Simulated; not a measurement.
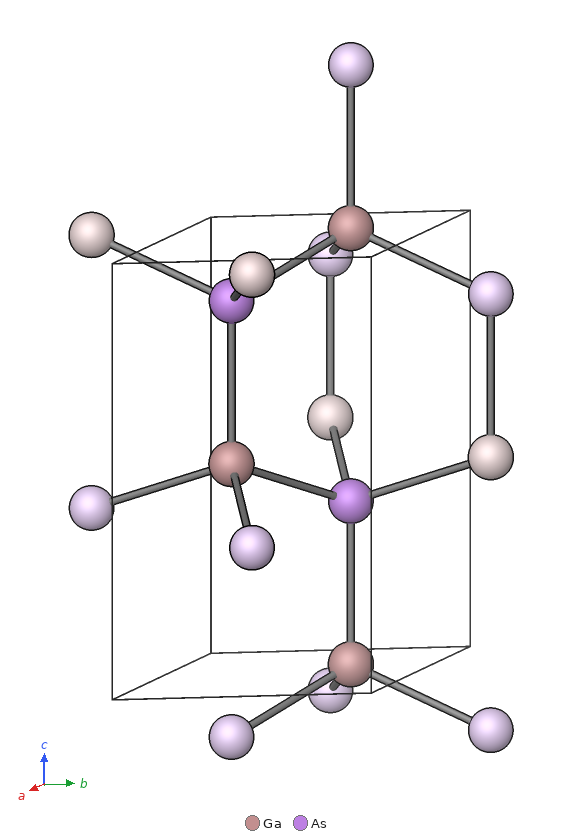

We look at a ball-and-stick model of the crystal slightly off an axis. Lines trace the edges of the conventional unit cell. The bonded neighbours beyond the faces are included, in fainter colours.

GaAs, space group P6_3mc (No. 186), a = 3.99 Å, b = 3.99 Å, c = 6.77 Å, α = 90.00°, β = 90.00°, γ = 120.00°.

Calculation details: unnamed code, DFT PBEsol, scalar-relativistic, plane waves, PAW; cutoff 420 eV, the zone sampled with 12×12×6 points, Gaussian smearing of 0.05 eV, no spin polarisation.

### What is the electronic character?

A semiconductor at this level, with a gap of 0.16 eV on the k-mesh (the true edges may lie between mesh points, so the gap can be somewhat smaller).

### Would the cell expand or shrink if it could?

The computed pressure is -1.8 GPa (stretched: it would shrink). The stress isn't hydrostatic: its largest component is 4.6 GPa in size.

Provenance: a structure listed in the Materials Project. The cell was then strained or its atoms displaced on purpose. It was run through an electronic-structure code as a DFT input.

Run time: the PBEsol single point behind this (4 atoms in its input) took 9.3 s on 2 threads of Intel Xeon at 2.7 GHz, with a peak memory of 0.49 GiB. The command was `dft run input.yaml --threads 2 --pin off --max-ram 5120MiB --backend cpu --events-out ev --progress --plain --runs-dir out`. The host was shared with other jobs. The program was a development build.
